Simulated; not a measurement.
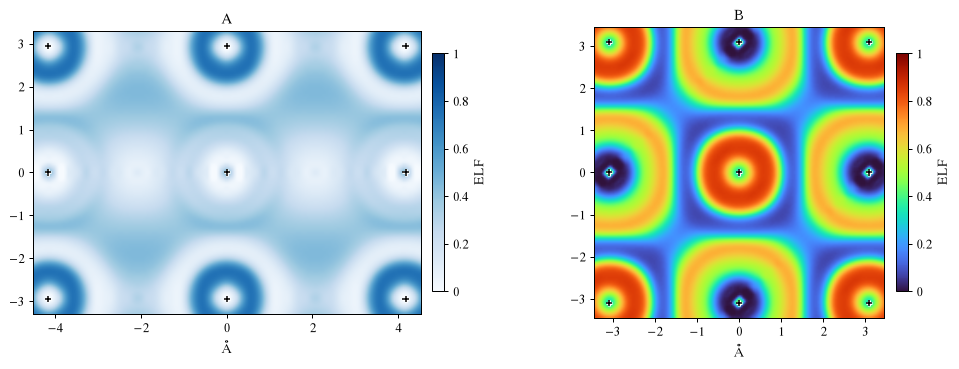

The electron localisation function of 2 systems, each on a plane through atoms (crosses mark nuclei in the plane).

Theory: DFT PBEsol, scalar-relativistic, plane waves, PAW.

System 1: ScGa₃, the (101) plane of the conventional cell. Space group Pm-3m; changed on purpose from its base cell (equal strain along all axes, cell held, atoms relaxed: +3.0 %); computed pressure about −6 GPa in this cell.

```cif
data_structure
_symmetry_space_group_name_H-M 'P 1'
_symmetry_Int_Tables_number 1
_cell_length_a 4.1700
_cell_length_b 4.1700
_cell_length_c 4.1700
_cell_angle_alpha 90.000
_cell_angle_beta 90.000
_cell_angle_gamma 90.000
_cell_volume 72.51
loop_
_atom_site_label
_atom_site_type_symbol
_atom_site_fract_x
_atom_site_fract_y
_atom_site_fract_z
_atom_site_occupancy
Sc1 Sc 0.00000 0.00000 0.00000 1
Ga1 Ga 0.00000 0.50000 0.50000 1
Ga2 Ga 0.50000 0.00000 0.50000 1
Ga3 Ga 0.50000 0.50000 0.00000 1
```

System 2: YTe, the (001) plane of the conventional cell. Space group Fm-3m; changed on purpose from its base cell (strain +0.015 along x and y, +0.015 along z, atoms carried along); computed pressure about −3 GPa in this cell; computed without spin polarisation.

```yaml
crystal:
  lattice:
    - [6.18642, 0.00000, 0.00000]
    - [0.00000, 6.18642, 0.00000]
    - [0.00000, 0.00000, 6.18642]
  atoms:
    - { symbol: Y, position: [0.00000, 0.00000, 0.00000] }
    - { symbol: Y, position: [0.50000, 0.50000, 0.00000] }
    - { symbol: Y, position: [0.50000, 0.00000, 0.50000] }
    - { symbol: Y, position: [0.00000, 0.50000, 0.50000] }
    - { symbol: Te, position: [0.50000, 0.00000, 0.00000] }
    - { symbol: Te, position: [0.00000, 0.50000, 0.00000] }
    - { symbol: Te, position: [0.00000, 0.00000, 0.50000] }
    - { symbol: Te, position: [0.50000, 0.50000, 0.50000] }
```

Which map belongs to which system?

Panel A is system 1, ScGa₃: the plane holds Sc and Ga. Sc–Ga (2.95 Å): the ELF is about 0.30 at the midpoint: no localised pair shows between them. Panel B is system 2, YTe: the plane holds Y and Te. Y–Te (3.09 Å): the ELF peaks at about 0.70 in the valence shell of Te, 1.3 Å from its nucleus, and drops to about 0.10 between the two atoms.

Of two timed runs behind this (PBEsol single point; inputs of 2 to 4 atoms), the shorter took 7.5 s of wall time and the longer 21 s, on one thread of Arm Neoverse V1 or Arm Neoverse V2. Launch command: `dft run input.yaml --threads 1 --pin off --max-ram 2560MiB --backend cpu --events-out ev --progress --plain --runs-dir out`. The hosts were shared, so the times are rough. The program was a development build.
